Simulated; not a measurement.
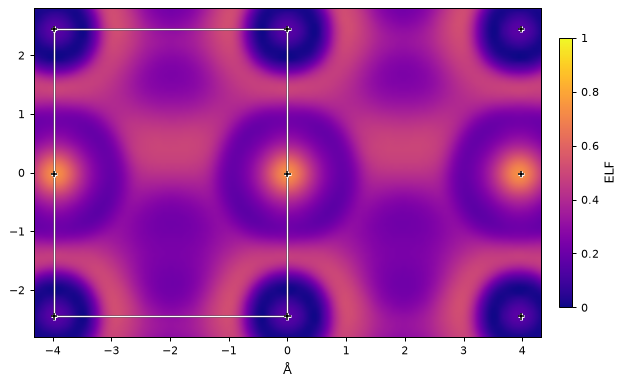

The ELF on a plane through atoms (crosses mark nuclei in the plane).

All numbers below come from DFT PBE, scalar-relativistic, plane waves, PAW.

Candidates:
A. AlNi₂, a = 3.97 Å, b = 3.97 Å, c = 4.90 Å, α = 90.00°, β = 90.00°, γ = 120.00°. Space group P-3m1; a structure from a database of computed crystals, not necessarily the ambient phase; computed pressure about 7 GPa in this cell; computed without spin polarisation.
B. GaSb, a = 6.21 Å, b = 6.21 Å, c = 6.21 Å, α = 90.00°, β = 90.00°, γ = 90.00°. Space group F-43m.
C. Ti, a = 2.94 Å, b = 2.94 Å, c = 14.20 Å, α = 90.00°, β = 90.00°, γ = 120.00°. Space group P-3m1; not relaxed (largest force 0.4 eV/Å); computed without spin polarisation.

Which candidate gave the map?

Answer. Candidate A: AlNi₂ on the (010) plane of the conventional cell, which holds Al and Ni. Al–Ni (2.43 Å): the ELF is about 0.35 at the midpoint. Al–Ni (2.47 Å): the ELF is about 0.40 at the midpoint.

Timing: 3 timed runs behind this (inputs of 2 to 6 atoms) took 9.5 to 83 s of wall time each, on 1 to 2 threads of various AMD EPYC and Intel Xeon processors. The hosts were shared, so the times are rough. The program was a development build.
